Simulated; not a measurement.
**Au2S: band-structure calculation (part 2 of 2)**

The same run, continued: Au2S (6 atoms in the cell); DFT, HSE06, plane waves, PAW, no spin polarisation; cutoff 420 eV, 4×4×4 k-mesh, fixed occupations. The structure derives from an entry of the Crystallography Open Database. The geometry comes from this level: r2SCAN (a point of a series of strains). It belongs to a series of runs on one base structure; here: hydrostatic strain -0.7%.

Geometry of the input (Å; fractional positions):
```
5.2450  0.0000  0.0000
0.0000  5.2450  0.0000
0.0000  0.0000  5.2450
S  0.0000  0.0000  0.0000
S  0.5000  0.5000  0.5000
Au 0.2500  0.2500  0.2500
Au 0.2500  0.7500  0.7500
Au 0.7500  0.7500  0.2500
Au 0.7500  0.2500  0.7500
```

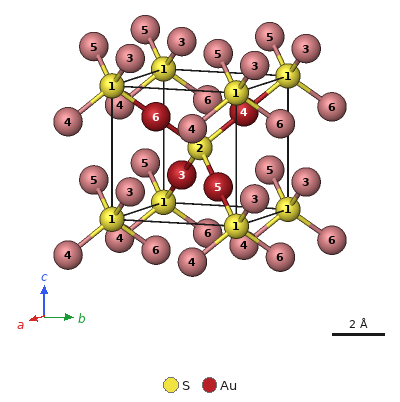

Figure 1. The structure (ball-and-stick view of the cell of the calculation, seen slightly off an axis; neighbours outside the cell are drawn fainter; atoms are numbered from 1 in the order of the input).

Output, continued
```
  k-point 1: bands = ["-99.6200", "-99.6200", "-99.6200", "-99.6200", "-50.1707", "-50.1649", "-50.1638", "-50.1638", "-49.6806", "-49.6802", "-49.6779", "-49.6769", "-49.6769", "-49.6755", "-49.6748", "-49.6748", "-6.7332", "-5.6310", "1.3510", "1.3510", "1.6521", "3.8528", "3.8528", "3.9709", "4.6202", "4.6820", "4.7232", "5.3309", "5.3309", "5.3736", "5.5136", "5.6385", "5.6649", "5.7087", "5.7250", "5.7250", "6.1070", "6.2302", "6.2302", "6.8780", "6.8780", "7.3686", "8.4573", "8.4573", "12.1091", "12.5935", "13.1674", "15.2284", "15.2284"]
  k-point 2: bands = ["-99.6200", "-99.6200", "-99.6200", "-99.6200", "-50.1678", "-50.1678", "-50.1638", "-50.1638", "-49.6793", "-49.6793", "-49.6779", "-49.6779", "-49.6765", "-49.6765", "-49.6752", "-49.6752", "-6.2289", "-6.2289", "1.6009", "1.6009", "2.7855", "2.7855", "3.2549", "3.2549", "4.9501", "4.9501", "5.0344", "5.0344", "5.3978", "5.3978", "5.4575", "5.4575", "5.7351", "5.7351", "5.8417", "5.8417", "6.0423", "6.0423", "6.1355", "6.1355", "7.7619", "7.7619", "8.1381", "8.1381", "13.8573", "13.8573", "14.0620", "14.0620", "14.5446"]
  k-point 9: bands = ["-99.6200", "-99.6200", "-99.6200", "-99.6200", "-50.1719", "-50.1636", "-50.1636", "-50.1636", "-49.6809", "-49.6809", "-49.6809", "-49.6750", "-49.6750", "-49.6750", "-49.6749", "-49.6749", "-6.7943", "-5.4146", "1.2501", "1.2501", "1.2501", "4.6571", "4.6571", "4.6598", "4.6598", "4.6598", "4.9269", "4.9269", "4.9269", "5.4367", "5.4367", "5.4367", "5.5107", "5.5107", "5.5107", "5.8111", "5.8111", "5.8111", "6.2455", "6.2455", "7.4138", "7.7416", "7.7416", "7.7416", "13.0337", "13.0337", "13.0337", "15.3402", "15.5541"]
```

File bands.tsv
```
# k_distance	band_0	band_1	band_2	band_3	band_4	band_5	band_6	band_7	band_8	band_9	band_10	band_11	band_12	band_13	band_14	band_15	band_16	band_17	band_18	band_19	band_20	band_21	band_22	band_23	band_24	band_25	band_26	band_27	band_28	band_29	band_30	band_31	band_32	band_33	band_34	band_35	band_36	band_37	band_38	band_39	band_40	band_41	band_42	band_43	band_44	band_45	band_46	band_47	band_48
# fermi_ev = 8.587357
# lock_threshold_ev = 1e-6
# [0, 0, 0] at k_distance = 0.000000
# [0, 0.5, 0] at k_distance = 0.598971
# [0.5, 0.5, 0] at k_distance = 1.197943
# [0.5, 0.5, 0.5] at k_distance = 1.796914
# levels_relative_to = fermi_ev
# free_energy_ev = -54414.870957
# largest_residual_norms_ev = 1.782e-5 1.773e-5 1.769e-5 1.667e-5 7.274e-5 7.292e-5 7.244e-5 7.249e-5 6.102e-5 6.109e-5 7.159e-5 7.963e-5 8.523e-5 8.925e-5 8.942e-5 8.947e-5 2.783e-4 2.791e-4 5.579e-4 1.030e-3 1.173e-3 1.189e-3 1.460e-3 1.469e-3 1.016e-3 1.496e-3 1.608e-3 1.609e-3 8.809e-4 8.818e-4 2.538e-3 2.560e-3 1.961e-3 2.000e-3 1.886e-3 1.887e-3 1.738e-3 1.738e-3 1.578e-3 1.580e-3 1.307e-3 1.054e-3 2.096e-3 2.112e-3 1.447e-3 1.520e-3 1.439e-3 1.352e-3 1.329e-3
0.000000	-108.207398	-108.207336	-108.207336	-108.207336	-58.759326	-58.751150	-58.751150	-58.751150	-58.268487	-58.268487	-58.264589	-58.264589	-58.264589	-58.261873	-58.261873	-58.261873	-15.510407	-13.928640	-7.416622	-7.416622	-7.416622	-4.140845	-4.118528	-4.118528	-3.997404	-3.997404	-3.997404	-3.020432	-3.020432	-3.020432	-2.987637	-2.987637	-2.885746	-2.885746	-2.885746	-2.860735	-2.860735	-2.860735	-2.277972	-2.277972	-2.277972	0.000000	0.000000	0.000000	2.792388	2.792388	3.341643	7.889733	7.889733
0.598971	-108.207370	-108.207370	-108.207351	-108.207351	-58.755149	-58.755149	-58.751158	-58.751158	-58.266610	-58.266610	-58.265286	-58.265286	-58.263875	-58.263875	-58.262516	-58.262516	-14.816222	-14.816222	-6.986476	-6.986476	-5.801890	-5.801890	-5.332480	-5.332480	-3.637271	-3.637271	-3.552954	-3.552954	-3.189540	-3.189540	-3.129850	-3.129850	-2.852275	-2.852275	-2.745628	-2.745628	-2.545095	-2.545095	-2.451880	-2.451880	-0.825480	-0.825480	-0.449260	-0.449260	5.269906	5.269906	5.474608	5.474608	5.957232
1.197943	-108.207362	-108.207362	-108.207360	-108.207360	-58.755117	-58.755117	-58.751101	-58.751101	-58.266832	-58.266832	-58.265187	-58.265187	-58.263916	-58.263916	-58.262305	-58.262305	-14.793391	-14.793391	-7.165069	-7.165069	-5.824906	-5.824906	-5.047985	-5.047985	-3.537912	-3.537912	-3.494034	-3.494034	-3.469115	-3.469115	-3.147441	-3.147441	-2.962462	-2.962462	-2.675135	-2.675135	-2.674504	-2.674504	-1.973812	-1.973812	-0.828292	-0.828292	-0.660496	-0.660496	3.479928	3.479928	5.155994	5.155994	7.268258
1.796914	-108.207378	-108.207378	-108.207378	-108.207368	-58.759276	-58.751006	-58.751006	-58.751006	-58.268238	-58.268238	-58.268238	-58.262372	-58.262372	-58.262372	-58.262242	-58.262242	-15.381634	-14.001908	-7.337268	-7.337268	-7.337268	-3.930285	-3.930285	-3.927606	-3.927606	-3.927606	-3.660449	-3.660449	-3.660449	-3.150617	-3.150617	-3.150617	-3.076614	-3.076614	-3.076614	-2.776236	-2.776236	-2.776236	-2.341885	-2.341885	-1.173595	-0.845732	-0.845732	-0.845732	4.446358	4.446358	4.446358	6.752893	6.966725
```

File rho_z.tsv
```
# z_ang	rho[e/angstrom^3]
# format = dft-planar-average/11
# lattice	5.244979561	0.000000000	0.000000000
# lattice	0.000000000	5.244979561	0.000000000
# lattice	0.000000000	0.000000000	5.244979561
# sites	6
# site	16	0.000000000	0.000000000	0.000000000
# site	16	2.622489781	2.622489781	2.622489781
# site	79	1.311244890	1.311244890	1.311244890
# site	79	1.311244890	3.933734671	3.933734671
# site	79	3.933734671	3.933734671	1.311244890
# site	79	3.933734671	1.311244890	3.933734671
0.000000	2.100666e-1
0.145694	2.188902e-1
0.291388	2.455522e-1
0.437082	2.963372e-1
0.582776	4.016481e-1
0.728469	5.747852e-1
0.874163	7.938525e-1
1.019857	1.020855e0
1.165551	1.198417e0
1.311245	1.267272e0
1.456939	1.198417e0
1.602633	1.020855e0
1.748327	7.938525e-1
1.894020	5.747852e-1
2.039714	4.016481e-1
2.185408	2.963372e-1
2.331102	2.455522e-1
2.476796	2.188902e-1
2.622490	2.100666e-1
2.768184	2.188902e-1
2.913878	2.455522e-1
3.059571	2.963372e-1
3.205265	4.016481e-1
3.350959	5.747852e-1
3.496653	7.938525e-1
3.642347	1.020855e0
3.788041	1.198417e0
3.933735	1.267272e0
4.079429	1.198417e0
4.225122	1.020855e0
4.370816	7.938525e-1
4.516510	5.747852e-1
4.662204	4.016481e-1
4.807898	2.963372e-1
4.953592	2.455522e-1
5.099286	2.188902e-1
```

File v_z.tsv
```
# z_ang	v_es[eV]	v_tot[eV]
# format = dft-planar-average/11
# xc	hse06
# density_cutoff_ev	1680
# datasets	S=:simpson_from_first_knot:soft:fock:shift=0	Au=:simpson_from_first_knot:soft:fock:shift=0
# lattice	5.244979561	0.000000000	0.000000000
# lattice	0.000000000	5.244979561	0.000000000
# lattice	0.000000000	0.000000000	5.244979561
# sites	6
# site	16	0.000000000	0.000000000	0.000000000
# site	16	2.622489781	2.622489781	2.622489781
# site	79	1.311244890	1.311244890	1.311244890
# site	79	1.311244890	3.933734671	3.933734671
# site	79	3.933734671	3.933734671	1.311244890
# site	79	3.933734671	1.311244890	3.933734671
0.000000	9.430449e0	2.118429e0
0.145694	9.342678e0	2.009888e0
0.291388	9.057533e0	1.634211e0
0.437082	8.414665e0	7.836291e-1
0.582776	7.371323e0	-5.810494e-1
0.728469	6.139436e0	-2.179272e0
0.874163	4.936184e0	-3.727698e0
1.019857	3.964154e0	-4.981311e0
1.165551	3.372782e0	-5.755906e0
1.311245	3.180870e0	-6.011683e0
1.456939	3.372782e0	-5.755906e0
1.602633	3.964154e0	-4.981311e0
1.748327	4.936184e0	-3.727698e0
1.894020	6.139436e0	-2.179272e0
2.039714	7.371323e0	-5.810494e-1
2.185408	8.414665e0	7.836291e-1
2.331102	9.057533e0	1.634211e0
2.476796	9.342678e0	2.009888e0
2.622490	9.430449e0	2.118429e0
2.768184	9.342678e0	2.009888e0
2.913878	9.057533e0	1.634211e0
3.059571	8.414665e0	7.836291e-1
3.205265	7.371323e0	-5.810494e-1
3.350959	6.139436e0	-2.179272e0
3.496653	4.936184e0	-3.727698e0
3.642347	3.964154e0	-4.981311e0
3.788041	3.372782e0	-5.755906e0
3.933735	3.180870e0	-6.011683e0
4.079429	3.372782e0	-5.755906e0
4.225122	3.964154e0	-4.981311e0
4.370816	4.936184e0	-3.727698e0
4.516510	6.139436e0	-2.179272e0
4.662204	7.371323e0	-5.810494e-1
4.807898	8.414665e0	7.836291e-1
4.953592	9.057533e0	1.634211e0
5.099286	9.342678e0	2.009888e0
```

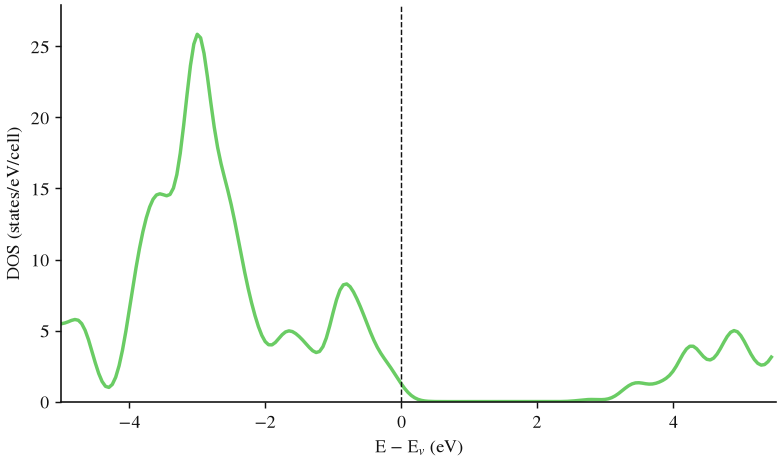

Figure 2. Density of states (the curve is built from the levels of the k mesh with Gaussians 0.4 eV wide, which also blur the band edges), with energies from the valence-band top. There is a gap of 2.79 eV on the k-point mesh. Small ripples come from the finite k-point mesh.

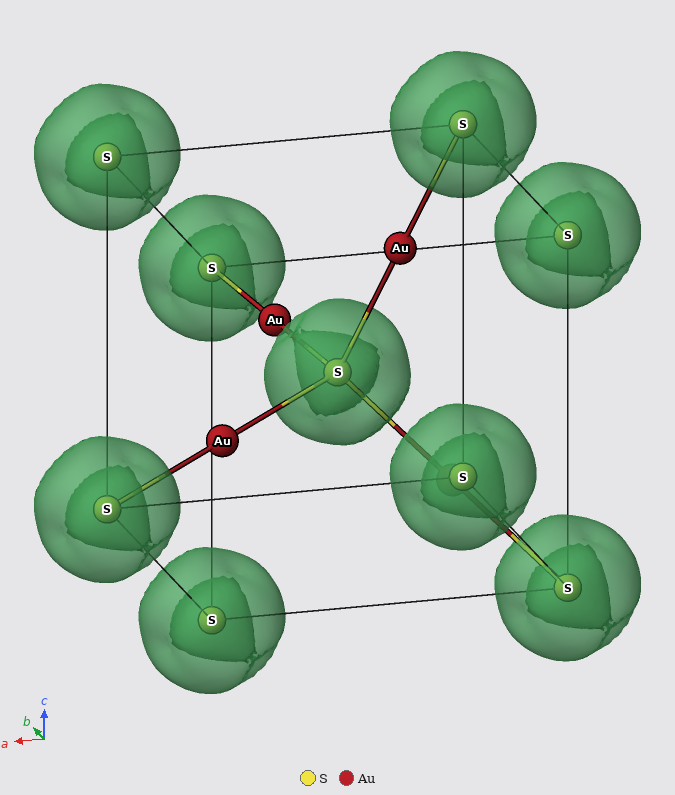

Figure 3. Isosurface of the ELF at 0.7 (green), seen at an oblique angle. Core shells and regions of very low density are left out. Sticks mark near contacts. The outline is the cell set on symmetry axes. Along the contacts the grid gives the following. Au–S (2.27 Å): the ELF is about 0.40 at the midpoint. The fields are those of the smooth PAW valence density.

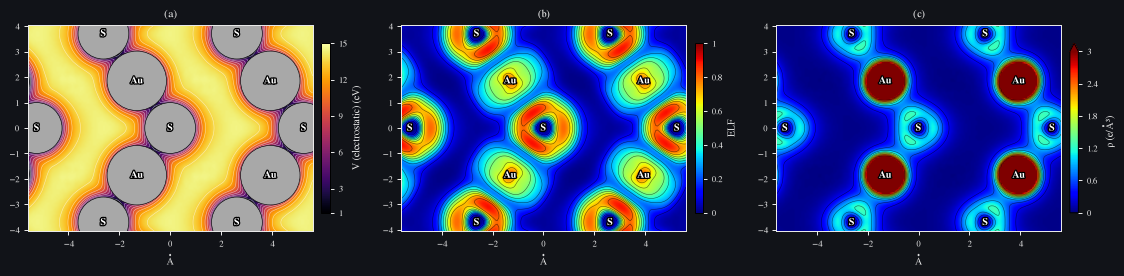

Figure 4. (a) electrostatic potential (local pseudopotential plus Hartree) felt by an electron; (b) ELF; (c) valence pseudo-density on the (011) plane of the conventional cell. Grey discs, where drawn, cover atomic cores. The plane passes through S and Au nuclei. Au–S (2.27 Å): the density is about 0.8 e/Å³ at the midpoint; the ELF is about 0.40 at the midpoint. Away from the nuclei the density in this plane falls to 0.007 e/Å³ at its lowest. The strong features right at Au lie inside the PAW spheres (semicore, d or f shells) and say nothing about bonding. Outside the cores the potential energy rises away from the atoms and is highest about 2.2 Å from the nearest atoms; outside the discs it spans about 13 eV, and its zero is arbitrary.

Time and hardware: a run of the HSE06 single point behind this (6 atoms in its input) needed 1.8 min of wall time on 4 threads of Arm Neoverse N1, with a peak memory of 2.1 GiB. Command: `dft run input.yaml --threads 4 --pin off --max-ram 4608MiB --backend cpu --events-out ev --progress --plain --runs-dir out`. The host was shared, so the time is rough. The program was a development build.
